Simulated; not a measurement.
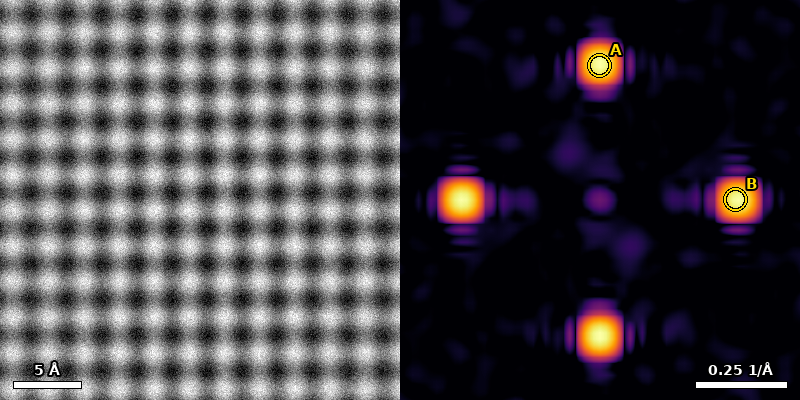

HRTEM-like image of a crystal. Simulated in the weak-phase-object approximation with neutral-atom potentials: 200 kV, Cs = 1.20 mm, defocus −658 Å (negative is underfocus), defocus spread 30 Å, aperture 0.41 1/Å. Shot noise was added.

The right panel is the modulus of the image's Fourier transform on a logarithmic scale.

### Which lattice spacings do the marked spots stand for, and what angle do A and B enclose?

A: 2.7 Å, B: 2.6 Å; A and B enclose about 90°.

The crystal is Na (I4/mmm, No. 139) along [110]; the spots are (1 -1 0) and (002). Structure used: the end point of a relaxation with the program, DFT r2SCAN, scalar-relativistic, plane waves, PAW.

Time and hardware: the r2SCAN cell relaxation behind this took 23 s on one thread (processor not recorded). The program was a development build.
